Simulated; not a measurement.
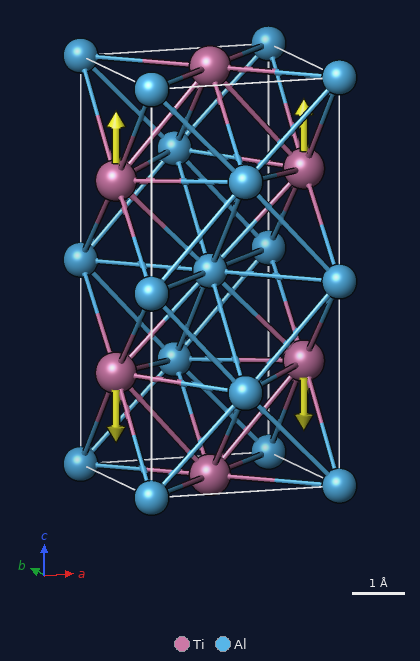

One vibrational mode of solid Ti₃Al₅ at the zone centre. The yellow arrows give the relative displacements of the atoms. The picture is a ball-and-stick view of the cell of the calculation, seen slightly off an axis.

All numbers below come from an electronic-structure code, DFT PBEsol, scalar-relativistic, plane waves, PAW. (plane-wave cutoff 420 eV; k-point mesh 10 × 10 × 6; occupations fermi dirac; smearing width 0.15 eV; no spin polarisation)

The frequencies depend somewhat on the k-mesh and the smearing.

**Describe the mode and give its frequency.**

This is the A_g mode at 6.96 THz, optical level 5 of 21, counted from below, Raman-active by symmetry. The Ti (1f) and Al (1a) and Al (1c) and Al (1h) atoms stay at rest; the Al (2s) atoms hardly move; all motion is along c; atoms of one kind move against one another, with no net shift of their sublattice.

Timing: a run of the PBEsol phonon calculation behind this took 4.4 min of wall time on 4 threads of Intel Xeon Platinum 8488C (Sapphire Rapids), with a peak memory of 2.5 GiB. The host was shared, and the program was a development build.
